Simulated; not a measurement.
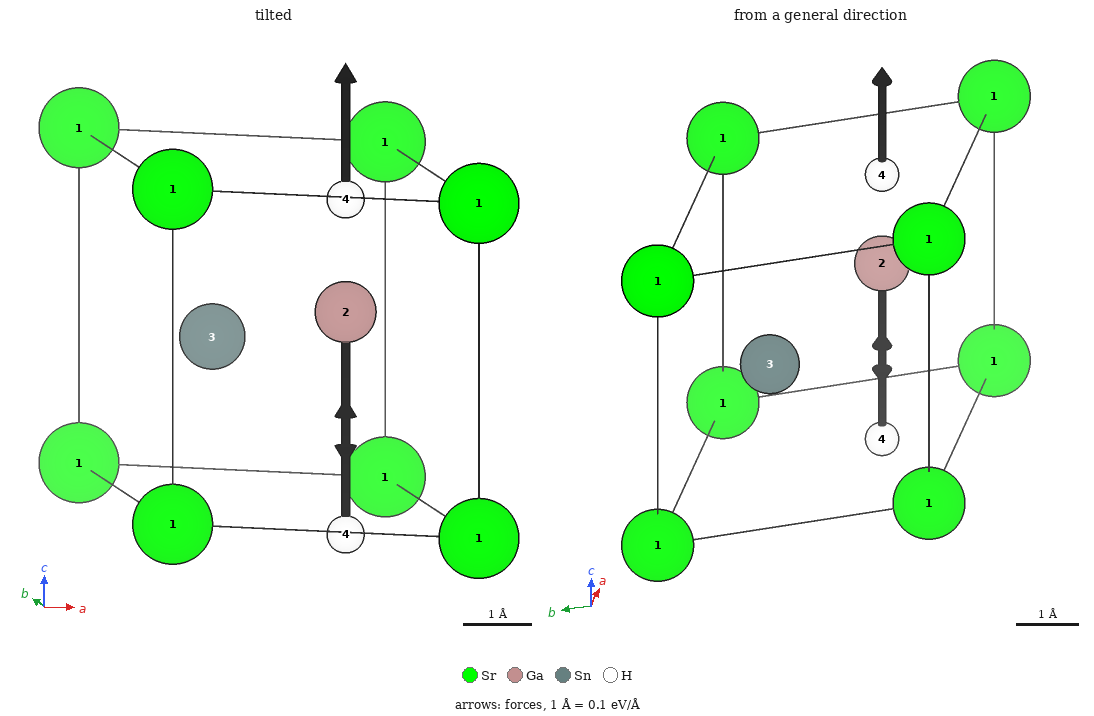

Spheres-only representation of a periodic structure, projected slightly off an axis and from a general direction. Atoms at the boundary of the simulation cell (the box) are drawn once for each face, edge or corner they touch. The arrows are the computed forces on the atoms.

System: SrGaSnH. Computational set-up: unnamed code, DFT LDA, scalar-relativistic, plane waves, PAW, an energy cutoff of 420 eV, the zone sampled with 12×12×8 points, Gaussian smearing of 0.03 eV, no spin polarisation.

> Are the atoms in equilibrium?

No. The atoms still feel forces of up to about 0.19 eV/Å, above a usual threshold of 0.01 to 0.03 eV/Å.

It goes back to a structure as deposited in the Crystallography Open Database. The cell was then strained or its atoms displaced on purpose. The program was used for an electronic-structure calculation on it.

The LDA single point behind this (4 atoms in its input) needed 45 s of wall time on one thread of Arm Neoverse V1, with a peak memory of 0.46 GiB. The host was shared, and the program was a development build.
